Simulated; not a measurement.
The coordinates of a crystal:

```
Tl Br
1.0
     6.59375    0.00000    0.00000
     0.00000    6.59375    0.00000
     0.00000    0.00000    6.59375
Tl Br
4 4
Direct
  0.00000 0.00000 0.00000
  0.00000 0.50000 0.50000
  0.50000 0.00000 0.50000
  0.50000 0.50000 0.00000
  0.50000 0.00000 0.00000
  0.50000 0.50000 0.50000
  0.00000 0.00000 0.50000
  0.00000 0.50000 0.00000
```

Interpret the file: composition, symmetry and coordination.

Answer. The material is TlBr. It is face-centred cubic, space group Fm-3m (No. 225). Its structure type: rock salt (NaCl type). Atoms per cell: 8 (4 Tl, 4 Br). Each Tl atom is coordinated by six Br in an octahedral arrangement at 3.30 Å. The coordination shell of Br holds six Tl in an octahedral arrangement at 3.30 Å. The bonds build a three-dimensional framework.

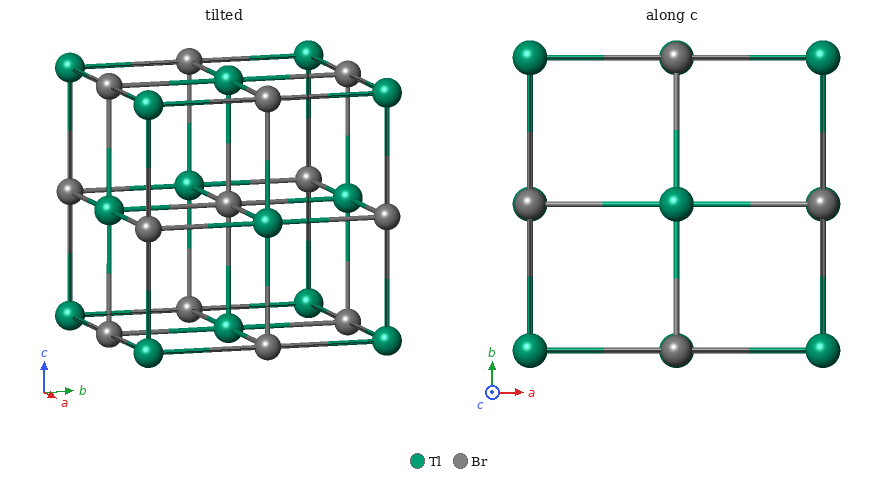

Shown here is a ball-and-stick view of the crystal, taken slightly off an axis and along the c axis. The parallelepiped is the conventional unit cell. Colours: thallium teal, bromine grey.

The structure was taken from a structure listed in the Materials Project. The cell was then strained or its atoms displaced on purpose. It was run through an electronic-structure code as a DFT input.

Timing: the run behind this (2 atoms in its input) took 3.2 s on one thread (processor not recorded). The program was a development build.
